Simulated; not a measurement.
## Run report: W, geometry relaxation (part 2 of 3)

W (slab, 17 atoms in the cell); DFT PBE+D3(BJ), scalar-relativistic, plane waves, PAW, spin-polarised; cutoff 420 eV, 6×6×1 k-mesh, Gaussian smearing of 0.1 eV, collinear spins. The structure derives from an entry of the Crystallography Open Database. The input holds or restrains some coordinates.

Geometry of the input (Å; fractional positions):
```
5.4724  0.0000  0.0000
-1.8241  5.1594  0.0000
0.0000  0.0000  25.7023
W  0.2500  0.2500  0.3307
W  0.2500  0.7500  0.3307
W  0.7500  0.2500  0.3307
W  0.7500  0.7500  0.3307
W  0.5000  0.5000  0.4176
W  0.5000  0.0000  0.4176
W  -0.0000  0.5000  0.4176
W  0.0000  0.0000  0.4176
W  0.7500  0.7500  0.5050
W  0.7500  0.2500  0.5050
W  0.2500  0.7500  0.5050
W  0.2500  0.2500  0.5050
W  0.0000  0.0000  0.5896
W  -0.0000  0.5000  0.5896
W  0.5000  0.0000  0.5896
W  0.5000  0.5000  0.5896
W  0.2500  0.2500  0.7001
```

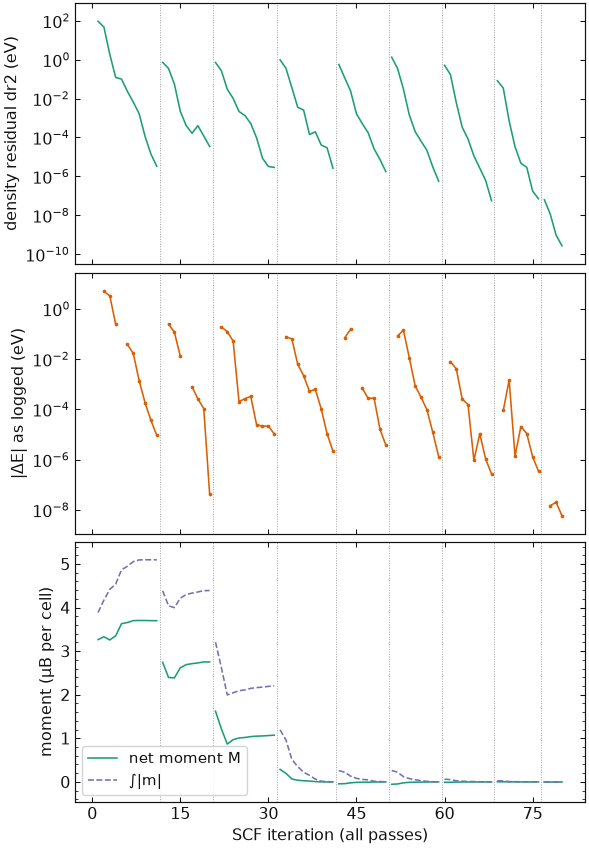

Figure 1. Convergence of the self-consistent field: density residual dr2, size of the energy change and magnetic moment against the SCF iteration. The dotted lines part the SCF passes of the relaxation: geometry steps, rejected trials and re-solves on a re-selected basis. The 9 passes take 4 to 11 iterations each, 80 in all. The net moment goes from 3.3 to 0.0 μB per cell, and ∫|m| falls to zero.

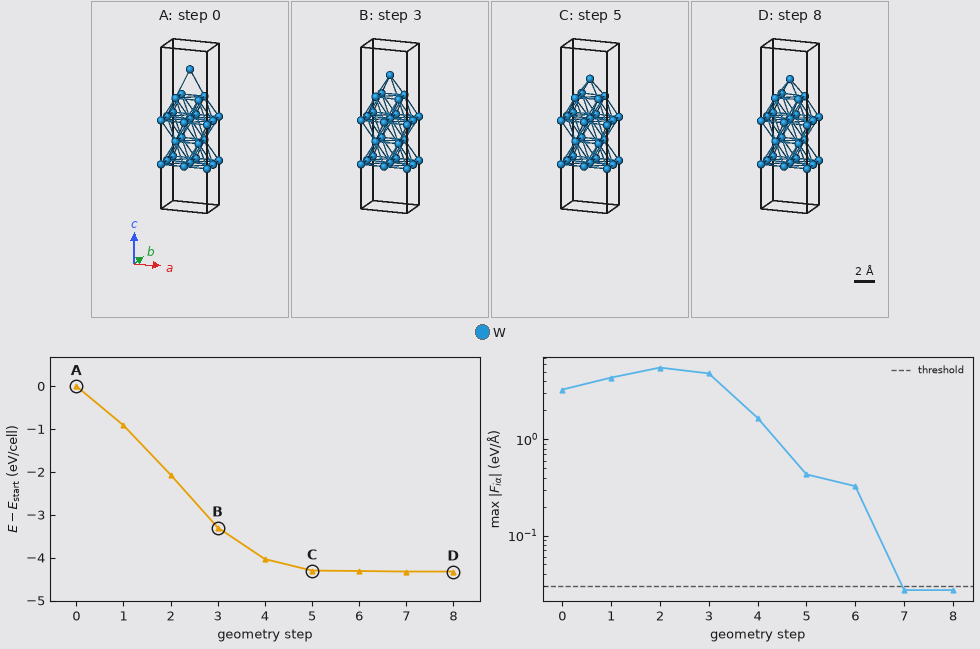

Figure 2. Frames of the restrained relaxation (ball-and-stick view of the cell of the calculation, with the vacuum cut short (origin shifted), seen slightly off an axis) above the curves, on which the letters mark them (the first geometry is step 0 here and step 1 in the log).

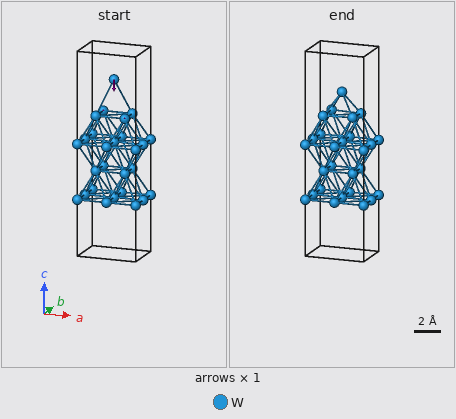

Figure 3. Before (left) and after (right) the restrained relaxation, at one scale (ball-and-stick view of the cell of the calculation, with the vacuum cut short (origin shifted), seen slightly off an axis). The pink arrows give the displacements, at true length. The energy falls by 4.324 eV per cell of the calculation in 8 geometry steps. The largest force component left free by the constraints goes from 3.3 to 0.027 eV/Å. The atom that moves furthest is W17 (1.00 Å). The cell stays as it was. Among the contacts that change: W14–W17 3.613 → 2.782 Å, W13–W17 3.250 → 2.462 Å, W9–W14 3.118 → 3.271 Å, W13–W16 3.159 → 3.271 Å. Among the angles that change: W13–W17–W16 58.2° → 83.3°. (Atoms are counted from 1 in the order of the input.)

```
WARN: The output density's exchange-correlation potential varies sharply where the density is thin. Do not read a vacuum level from v_tot or v_xc, or from such a field of the output density. On a cell that repeats whose density bears no net charge and no dipole along the vacuum's axis use v_es (v_loc + v_h of the components); under efield.dipole_correction with no amplitude use v_es + v_field, which holds any external_charges[].barrier, or the levels of the report's work_function block, which leave it out; under a non-zero efield.amplitude the vacuum is tilted and has no level; on a cell that repeats and bears such a dipole with no correction it is tilted too, and efield.dipole_correction with no amplitude gives each side of its ramp a level where efield: is served; in a cell that repeats whose density bears a net charge (total_charge, or a fill off its count) it is curved and has none; of a slab under crystal.periodic whose density bears no net charge use v_es, which has a level on each side, short of where the two are joined; of another it falls or rises all the way out and has none; of a slab beside external_charges read slab_vacuum_level instead, which it has where they leave it neutral. The grid or the basis barely resolves most such structure, and the values can differ between equally converged runs; as a rule a tighter scf.convergence.dr2_threshold does not remove it. Where the density itself ripples (under the LDA too) a higher basis.ecutwfc lessens it. The files hold the spikes' plane waves up to the density's cutoff. Files: v_tot_of_output_density and the like, and their columns of v_z.tsv (output.write_potential); v_xc_of_output_density and the like, and their columns of v_comp_z.tsv (output.write_potential_components). Measured: with its Gaussian average of σ = 0.25 Å subtracted twice, the exchange-correlation potential is over 0.1 eV at 10 of the grid points where the equally averaged density (valence and model cores) is under 1e-3 e/Å³, and 0.116 eV at the most among them, at an averaged density of 8.8e-9 e/Å³. The input density's (outcome.potential() and, of a run that writes arrays, v_tot and v_xc) is over 0.1 eV, so measured, at 18 points of its own thin density, 0.237 eV at the most. See output.write_potential in the manual, Limitations
SCF converged after 4 iterations
Magnetization: -0.0000 μB (119.0000 up, 119.0000 down)
Absolute magnetization: 0.0000 μB (∫|ρ↑−ρ↓|, with the PAW one-centre terms)
Spin contamination: 0.0000 ħ² per cell (⟨S²⟩ above its minimum at these occupations)
Per-site moments (μB) at R_I (Å): [(1.5887527587514689e-6, 1.128681808570527), (-4.50859753182435e-7, 1.128681808570527), (-4.508597532099668e-7, 1.1286818085705268), (-1.9515925793883826e-7, 1.1286818085705268), (-5.761864913823801e-7, 1.1144752906216335), (3.8963818078171046e-7, 1.1286818085705268), (3.8963818062647547e-7, 1.1286818085705268), (-5.76186491282277e-7, 1.1144752906216335), (1.6249182216863178e-6, 1.1143998396038057), (-6.52076809272932e-7, 1.128691794843909), (-6.520768093662592e-7, 1.1286917948439088), (1.1916773913310806e-6, 1.1252676140412388), (-2.46643154192963e-6, 1.0154410949011026), (-7.473635360735362e-7, 1.119953682328966), (-7.473635359960235e-7, 1.119953682328966), (-2.4664315420282385e-6, 1.0154410949011026), (4.627966660587024e-6, 1.0154410949011026)]
Free energy (F): -176537.767722 eV
Harris-Foulkes:  -176537.767722 eV  (|F-HF|=2.91e-11)
Internal energy: -176537.715784 eV  (E = F + TS)
E sigma→0 (E₀):  -176537.741753 eV
Entropy (-TS):   -0.051938 eV (-3.055 meV/atom)
Fermi energy:    5.900324 eV
Dipole field:    D = 0.062500 V/Å  (p = 0.250649 e·Å, saw-weighted, corrected)
Work function:   Φ+ = 3.2756 eV   Φ− = 4.8820 eV
Levels:          The Fermi level and band energies are counted from a zero that moves with the ramp; work functions are not
--- Per-component energies (eV) ---
  E_band       = -5309.896508
  E_kinetic    = 7625.983900
  E_local      = -321057.495363  (includes V_loc(G=0)·N_el)
  E_nonlocal   = 22.315829
  E_hartree    = 157122.727828
  E_xc         = -4521.383322
  E_vxc        = -4037.489042  (∫ρ·V_xc dr)
  E_paw        = -145563.470012  (= ΣΔE_a)
  E_vpaw       = -2124.953300  (= ΣTr[D̂ρ^β])
  E_aug_tail   = -0.001007  (compensation charges beyond the density's cutoff)
  E_efield     = 0.007833  (sawtooth field / dipole correction)
  E_vefield    = 16.284532  (∫n·V_field dr)
  E_ewald      = 129842.280763
  E_disp       = -8.682233  (pairwise vdW)
  E_smearing   = -0.051938  (= −TS)
  E_closure    = -0.000000  (closes the sum)
  Σ components = -176537.767722   (vs F -176537.767722, Δ=0.00e0)
--- Forces (eV/Å), atoms counted from 1 ---
  atom   1  W      0.00000000     0.00000000     0.42423254
  atom   2  W      0.00000000     0.00000000     0.54620869
  atom   3  W     -0.00000000     0.00000000     0.54620869
  atom   4  W     -0.00000000    -0.00000000     0.55690805
  atom   5  W      0.00982942     0.01390090    -0.54073107
  atom   6  W     -0.12127062     0.08575128    -0.49966094
  atom   7  W      0.12127062    -0.08575128    -0.49966094
  atom   8  W     -0.00982942    -0.01390090    -0.54073107
  atom   9  W      0.00000000     0.00000000    -0.02708697
  atom  10  W     -0.00000000    -0.00000000    -0.00112771
  atom  11  W      0.00000000     0.00000000    -0.00112771
  atom  12  W     -0.00000000    -0.00000000    -0.01564406
  atom  13  W     -0.00791550    -0.01119421    -0.00237512
  atom  14  W     -0.01149764     0.00813006     0.02317801
  atom  15  W      0.01149764    -0.00813006     0.02317801
  atom  16  W      0.00791550     0.01119421    -0.00237512
  atom  17  W      0.00000000     0.00000000     0.01060912
  max |Σ_I F_I| component: 2.39e-6 eV/Å
--- Band table (eV; the first three rows and the last of 26) ---
  k-point 0 ↑: bands = ["-68.1683", "-68.0813", "-68.0771", "-68.0751", "-68.0504", "-68.0399", "-68.0304", "-68.0243", "-68.0079", "-67.9977", "-67.9816", "-67.9623", "-67.9362", "-67.9212", "-67.8019", "-67.7884", "-67.5839", "-33.0710", "-33.0438", "-33.0181", "-32.9876", "-32.9777", "-32.9578", "-32.9158", "-32.8731", "-32.7547", "-32.7502", "-32.7377", "-32.7115", "-32.6689", "-32.6311", "-32.6286", "-32.5800", "-32.5120", "-32.3719", "-32.3582", "-32.3475", "-32.3181", "-32.2900", "-32.2837", "-32.2395", "-32.2140", "-32.2096", "-32.2089", "-32.1821", "-32.1490", "-32.1334", "-32.0996", "-31.9733", "-31.9724", "-31.8901", "-31.8760", "-31.8564", "-31.8503", "-31.8490", "-31.8275", "-31.7891", "-31.7747", "-31.7707", "-31.7563", "-31.7448", "-31.7292", "-31.7214", "-31.7116", "-31.6303", "-31.6064", "-31.4597", "-31.4146", "-3.1823", "-1.8001", "-0.5370", "-0.2534", "0.0194", "0.0615", "0.0639", "0.0809", "0.0902", "0.3771", "0.4964", "0.8857", "0.9773", "1.1127", "1.2012", "1.2139", "1.2971", "1.7844", "2.4703", "2.4975", "2.5078", "2.5219", "2.5779", "2.7247", "2.7266", "2.8192", "2.8993", "2.9422", "3.1667", "3.1802", "3.6027", "3.8506", "3.8717", "4.1666", "4.2949", "4.4034", "4.5184", "4.5783", "4.5981", "4.6072", "4.7730", "4.9836", "5.2000", "5.4928", "5.5176", "5.5421", "5.6328", "6.1835", "6.6136", "6.6191", "6.6253", "6.8476", "7.0974", "7.1453", "7.1782", "7.5086", "7.6074", "7.7080", "7.7149", "7.8399", "7.8470", "7.9124", "7.9819", "8.1010", "8.1471", "8.1706", "8.1817", "8.2237", "8.2322", "8.2680", "8.2992", "8.4075", "8.4734", "8.5379", "8.5783", "8.6760", "8.8193", "8.8504"]
  k-point 1 ↑: bands = ["-68.1624", "-68.0828", "-68.0769", "-68.0737", "-68.0479", "-68.0411", "-68.0322", "-68.0230", "-68.0080", "-67.9982", "-67.9800", "-67.9621", "-67.9392", "-67.9250", "-67.8037", "-67.7887", "-67.5837", "-33.0387", "-33.0054", "-32.9827", "-32.9683", "-32.9420", "-32.9176", "-32.8865", "-32.8396", "-32.7375", "-32.7164", "-32.6976", "-32.6854", "-32.6604", "-32.6276", "-32.6131", "-32.5883", "-32.5215", "-32.4078", "-32.3832", "-32.3529", "-32.3381", "-32.3097", "-32.2887", "-32.2364", "-32.2261", "-32.2011", "-32.1881", "-32.1699", "-32.1469", "-32.1119", "-32.0874", "-32.0014", "-31.9846", "-31.9271", "-31.8927", "-31.8875", "-31.8712", "-31.8592", "-31.8503", "-31.8215", "-31.8014", "-31.7850", "-31.7780", "-31.7671", "-31.7541", "-31.7297", "-31.7221", "-31.6617", "-31.6377", "-31.4596", "-31.4155", "-2.9387", "-1.5715", "-0.2973", "-0.0107", "0.0055", "0.0868", "0.2467", "0.2655", "0.2774", "0.5692", "0.6234", "0.8811", "1.1352", "1.2467", "1.3643", "1.4523", "1.4873", "1.8628", "2.5123", "2.5455", "2.5944", "2.6273", "2.6495", "2.7714", "2.7999", "2.8777", "2.9976", "3.0889", "3.2151", "3.2444", "3.5187", "3.6925", "3.8423", "4.0497", "4.0814", "4.1532", "4.2881", "4.3961", "4.4907", "4.5834", "4.6030", "4.9031", "5.1697", "5.2277", "5.3089", "5.3724", "5.4871", "5.8698", "6.0551", "6.0869", "6.2789", "6.7227", "6.8589", "7.0639", "7.1692", "7.2882", "7.3998", "7.4562", "7.5196", "7.5603", "7.5968", "7.6836", "7.7197", "7.8643", "7.9147", "8.0285", "8.0700", "8.1443", "8.2166", "8.2312", "8.2646", "8.3095", "8.4767", "8.4924", "8.5442", "8.6312", "8.7662", "8.8861"]
  k-point 2 ↑: bands = ["-68.1462", "-68.1003", "-68.0672", "-68.0651", "-68.0496", "-68.0381", "-68.0371", "-68.0193", "-68.0117", "-68.0013", "-67.9723", "-67.9584", "-67.9475", "-67.9350", "-67.8072", "-67.7895", "-67.5833", "-32.9711", "-32.9274", "-32.9150", "-32.8869", "-32.8500", "-32.8460", "-32.8031", "-32.7846", "-32.7220", "-32.6984", "-32.6699", "-32.6487", "-32.6327", "-32.5907", "-32.5448", "-32.5221", "-32.4875", "-32.4143", "-32.4083", "-32.3925", "-32.3716", "-32.3292", "-32.3151", "-32.2720", "-32.2318", "-32.2017", "-32.1982", "-32.1601", "-32.1431", "-32.1097", "-32.0627", "-32.0468", "-32.0304", "-32.0108", "-31.9984", "-31.9585", "-31.9395", "-31.9052", "-31.8996", "-31.8833", "-31.8661", "-31.8520", "-31.8124", "-31.8033", "-31.7510", "-31.7403", "-31.7205", "-31.6998", "-31.6884", "-31.4613", "-31.4149", "-2.2643", "-0.9767", "-0.4420", "0.0512", "0.3037", "0.6400", "0.7521", "0.7642", "0.7723", "0.8897", "0.9786", "1.0923", "1.4724", "1.5948", "1.6342", "1.8460", "1.9374", "2.1537", "2.6036", "2.6458", "2.6856", "2.7202", "2.7935", "2.9051", "2.9610", "3.0272", "3.0855", "3.1837", "3.3003", "3.3476", "3.4485", "3.5704", "3.6990", "3.7439", "3.8531", "3.9327", "4.0037", "4.0725", "4.0830", "4.2113", "4.3850", "4.5091", "4.6714", "4.9252", "4.9874", "5.0005", "5.0254", "5.1156", "5.2652", "5.7613", "5.7840", "6.0604", "6.3144", "6.5905", "6.7502", "6.8976", "7.1249", "7.1780", "7.3340", "7.3669", "7.4272", "7.4607", "7.4913", "7.5314", "7.5644", "7.6726", "7.7345", "7.8184", "7.8762", "7.9520", "8.0992", "8.1438", "8.2158", "8.2932", "8.5079", "8.5454", "8.6540", "8.7032"]
  k-point 12 ↓: bands = ["-68.1060", "-68.1014", "-68.0778", "-68.0756", "-68.0489", "-68.0327", "-68.0220", "-68.0095", "-67.9993", "-67.9864", "-67.9816", "-67.9767", "-67.9621", "-67.9609", "-67.8177", "-67.7883", "-67.5834", "-32.8685", "-32.7728", "-32.7569", "-32.7499", "-32.7390", "-32.7243", "-32.6933", "-32.5387", "-32.5347", "-32.5303", "-32.4897", "-32.4814", "-32.4635", "-32.4251", "-32.4243", "-32.4190", "-32.3947", "-32.3761", "-32.3508", "-32.3482", "-32.3256", "-32.2971", "-32.2842", "-32.2812", "-32.2652", "-32.2341", "-32.2183", "-32.2140", "-32.2051", "-32.1825", "-32.1755", "-32.1703", "-32.1639", "-32.1553", "-32.1511", "-32.1011", "-32.0826", "-32.0709", "-32.0353", "-32.0173", "-31.9984", "-31.9870", "-31.9686", "-31.9646", "-31.9621", "-31.9049", "-31.8625", "-31.8570", "-31.7259", "-31.4706", "-31.4238", "-0.8412", "-0.7474", "0.3430", "0.4927", "0.8394", "0.8556", "1.1251", "1.3141", "1.3210", "1.4892", "1.5116", "1.5710", "2.0298", "2.0677", "2.3395", "2.4902", "2.7168", "2.7292", "2.7331", "2.8266", "2.8656", "2.9266", "2.9431", "3.0441", "3.0891", "3.1308", "3.3819", "3.4601", "3.5198", "3.6608", "3.7580", "3.7905", "3.8267", "3.8765", "3.9927", "4.1062", "4.1216", "4.1635", "4.2424", "4.3908", "4.6541", "4.7924", "4.7946", "4.7983", "4.9160", "4.9604", "5.0068", "5.0677", "5.1865", "5.3319", "5.3780", "5.4552", "5.4866", "5.5923", "5.8231", "6.1393", "6.1635", "6.2029", "6.2489", "6.3682", "6.4369", "6.6182", "6.6962", "6.7183", "6.8137", "6.8743", "7.1342", "7.3269", "7.3291", "7.3869", "7.5294", "7.5343", "7.5982", "7.9771", "7.9888", "8.1186", "8.2917", "8.5131"]
```

Timing: a run of the PBE+D3(BJ) relaxation behind this (17 atoms in its input) needed 15 min (wall time) on 4 threads of Intel Xeon Platinum 8375C (Ice Lake), with a peak memory of 3.4 GiB. Command: `dft run input.yaml --threads 4 --pin off --max-ram 10240MiB --backend cpu --events-out ev --progress --plain --runs-dir out`. The host was shared, so the time is rough. The program was a development build.
